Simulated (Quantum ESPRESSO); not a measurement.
**A series of single points on CdO**

System: CdO (P6₃mc, 4 atoms in the cell).
Method: Kohn-Sham DFT of a periodic cell, LDA, GBRV 1.5 LDA, no spin polarisation (Quantum ESPRESSO 7.5).

The 7 runs differ only in the geometry, by an even scaling of the cell at fixed fractional positions. The structure derives from a Materials Project entry.

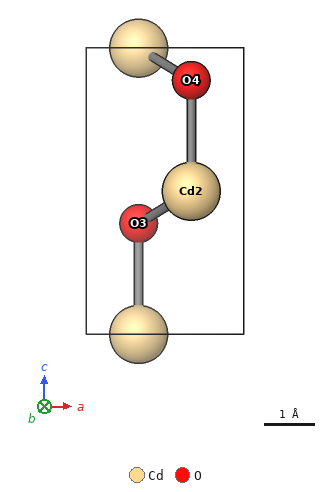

Figure 1. The structure of run 4 (ball-and-stick view of the cell of the calculation, along the b axis; atoms are numbered from 1 in the order of the input). An atom can appear more than once, as a periodic image.

## Input of run 4
```
&CONTROL
  calculation = 'scf'
  prefix = 'pwscf'
  outdir = './tmp'
  pseudo_dir = './pseudo'
  tstress = .true.
  disk_io = 'nowf'
/
&SYSTEM
  ibrav = 0
  nat = 4
  ntyp = 2
  ecutwfc = 45
  ecutrho = 360
  nbnd = 26
  occupations = 'smearing'
  smearing = 'fd'
  degauss = 0.00367493
/
&ELECTRONS
  conv_thr = 8d-10
  electron_maxstep = 120
  mixing_beta = 0.5
/
ATOMIC_SPECIES
Cd   112.4140 cd_lda_v1.uspp.F.UPF
O     15.9990 o_lda_v1.2.uspp.F.UPF
CELL_PARAMETERS angstrom
   3.6438946123    0.0000000000    0.0000000000
  -1.8219473062    3.1557053030    0.0000000000
   0.0000000000    0.0000000000    5.7284941100
ATOMIC_POSITIONS crystal
Cd     0.3333333333    0.6666666667    0.9986615200
Cd     0.6666666667    0.3333333333    0.4986615200
O      0.3333333333    0.6666666667    0.3862384800
O      0.6666666667    0.3333333333    0.8862384800
K_POINTS automatic
8 8 5 0 0 0
```

Command:
```bash
OMP_NUM_THREADS=1 mpirun -n 2 pw.x -nk 2 -in pw.in > pw.out
```

Run 6 differs from it as follows:
```diff
-   3.6438946123    0.0000000000    0.0000000000
-  -1.8219473062    3.1557053030    0.0000000000
-   0.0000000000    0.0000000000    5.7284941100
+   3.6918460930    0.0000000000    0.0000000000
+  -1.8459230465    3.1972325034    0.0000000000
+   0.0000000000    0.0000000000    5.8038776773
```

## Results, with one run withheld

| run | volume per atom (Å³) | free energy per atom, from the lowest run given (meV) | pressure (GPa) |
| --- | --- | --- | --- |
| 1 | 15.480 | 0.26 | 1.28 |
| 2 | 15.809 | 0.00 | −1.21 |
| 3 | 16.139 | 4.58 | −3.42 |
| 4 | 16.468 | 13.43 | −5.38 |
| 5 | 16.797 | 26.08 | −7.12 |
| 6 | 17.127 | ? | ? |
| 7 | 17.456 | 61.14 | −10.02 |

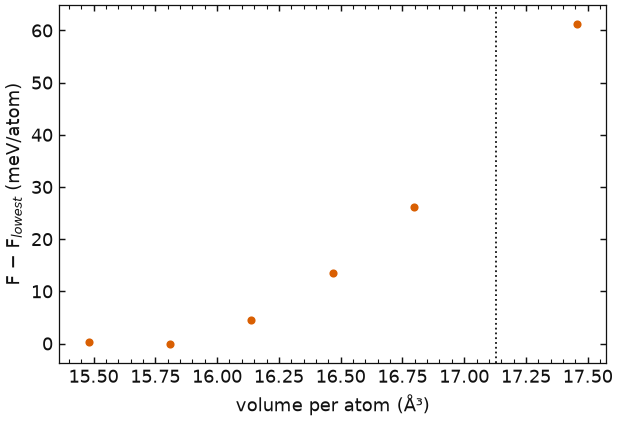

Figure 2. Free energy per atom of the runs given; the dotted line marks run 6.

What should run 6 give?

A cubic polynomial in V^(−2/3) (the Birch–Murnaghan form), fitted to the 6 runs given, misses them by under 0.01 meV per atom. With x = V^(−2/3) − 0.15532 Å⁻², it reads F = 9.4133 − 4446.9 x + 4.9285e+05 x² + 1.1375e+06 x³ (meV per atom). At run 6 it gives 42.14 meV per atom, and the run itself gives 42.11. The slope of the fit gives a pressure −dF/dV of −8.56 GPa there, and the run prints −8.66 GPa. The two needn't agree exactly: the fit is approximate, and the printed stress is taken on a finite basis. The fit has its minimum at 15.660 Å³ per atom, where V d²F/dV² gives 118 GPa. Cell shape and fractional positions are held, so this is the stiffness under even scaling; the relaxed bulk modulus wasn't computed.

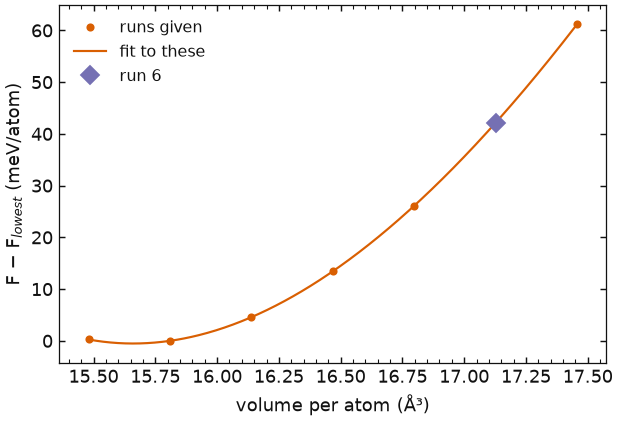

Figure 3. The fit and the withheld run.

## Some lines of the output (run 6)
```
[...]
     number of k points=    30  Fermi-Dirac smearing, width (Ry)=  0.0037
     total energy              =    -293.40598559 Ry
     total energy              =    -293.52698611 Ry
     total energy              =    -293.59129932 Ry
     total energy              =    -293.59178539 Ry
     total energy              =    -293.59192059 Ry
     total energy              =    -293.59193920 Ry
     total energy              =    -293.59193954 Ry
     total energy              =    -293.59193960 Ry
     the Fermi energy is     5.8773 ev
!    total energy              =    -293.59193961 Ry
     The total energy is F=E-TS. E is the sum of the following terms:
     Computing stress (Cartesian axis) and pressure
          total   stress  (Ry/bohr**3)                   (kbar)     P=      -86.61
```

Notes on the run: negative rho.

Time and hardware: 7 timed runs behind this (LDA single point; inputs of 4 atoms) took 18 to 21 s of wall time each (median 20 s), on 2 MPI ranks of Arm Neoverse V1. The hosts were shared with other jobs, which can slow a run.
